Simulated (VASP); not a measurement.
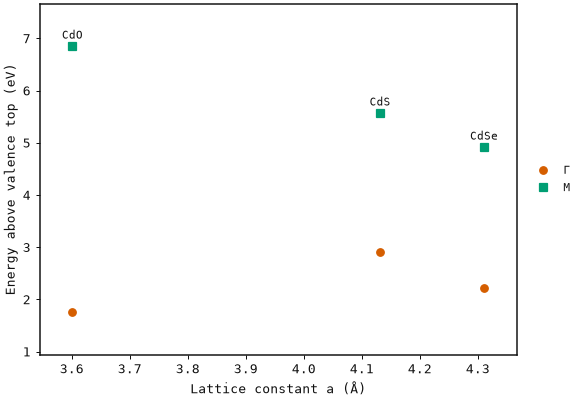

Lowest conduction level at each named k point, counted from the valence-band top at Γ, for three wurtzite crystals against the lattice constant, each in its database cell. All by VASP with PBE0, without spin-orbit coupling, no moments; potentials: VASP PAW PBE potentials, release 64 (Cd, O) (CdO); VASP PAW PBE potentials, release 64 (Cd, S) (CdS); VASP PAW PBE potentials, release 64 (Cd, Se) (CdSe).

Question: How does the value at Γ change from O to Se?

Answer: CdO 1.75, CdS 2.90 and CdSe 2.22 eV: it doesn't move in one direction down the group.

Question: With the valence top at Γ, which of these have their lowest conduction level there too?

Answer: CdO, CdS and CdSe (direct among these points).

```
compound  a (Å)  k mesh  Γ (eV)  M (eV)
     CdO  3.601   6×6×4    1.75    6.85
     CdS  4.131   6×6×3    2.90    5.57
    CdSe  4.311   6×6×4    2.22    4.92
```

The PAW data sets were made with another functional. CdO and CdS: the k mesh is thin for exact exchange. The usual form of CdO is rocksalt. CdS: the cell was relaxed beforehand with PBEsol. CdSe: spin-orbit coupling is left out, which matters for Se. CdSe: the cell was derived from a database entry in an earlier step, so it needn't be the measured one. The cells aren't all at rest for this functional, so they lie at different pressures.

Wall time of the runs with 4 atoms in the input: PBE0 band structure, 27 min on 4 MPI ranks; PBE0 single point (2 runs), 44 min to 2.1 h each on one MPI rank. They ran on various AMD EPYC and Intel Xeon processors. Launch command of the longest: `mpirun -np 1 vasp_std > vasp.out`. Each time covers all that its run computed. The hosts were shared with other jobs, which can slow a run.
